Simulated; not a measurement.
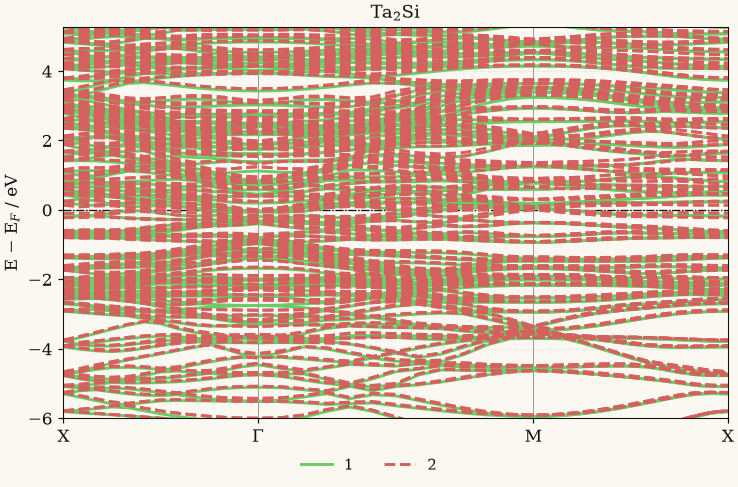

Band structures of a (001) slab cut from Ta2Si (I4/mcm), ended by Ta above and Si below, 24 atoms in the cell, by two methods on the same cell. Each is counted from its own Fermi level.

**Which curve is which? The methods: PBE+SOC, PBE.**

1 is PBE; 2 is PBE+SOC. PBE gives a metal and PBE+SOC gives a metal. Spin-orbit coupling splits levels that are degenerate without it.

Settings. PBE: DFT PBE, scalar-relativistic, plane waves, PAW, no spin polarisation, 6×6×1 k mesh, 420 eV cutoff, Gaussian smearing of 0.1 eV. PBE+SOC: DFT PBE, spin-orbit coupling, plane waves, PAW, 6×6×1 k mesh, 420 eV cutoff, Gaussian smearing of 0.1 eV.

Time and hardware: of two timed runs behind this, the shorter took 4.5 min of wall time and the longer 50 min, on 8 threads of Intel Xeon at 2.5 GHz (Skylake/Cascade Lake). Shared hosts; development build.
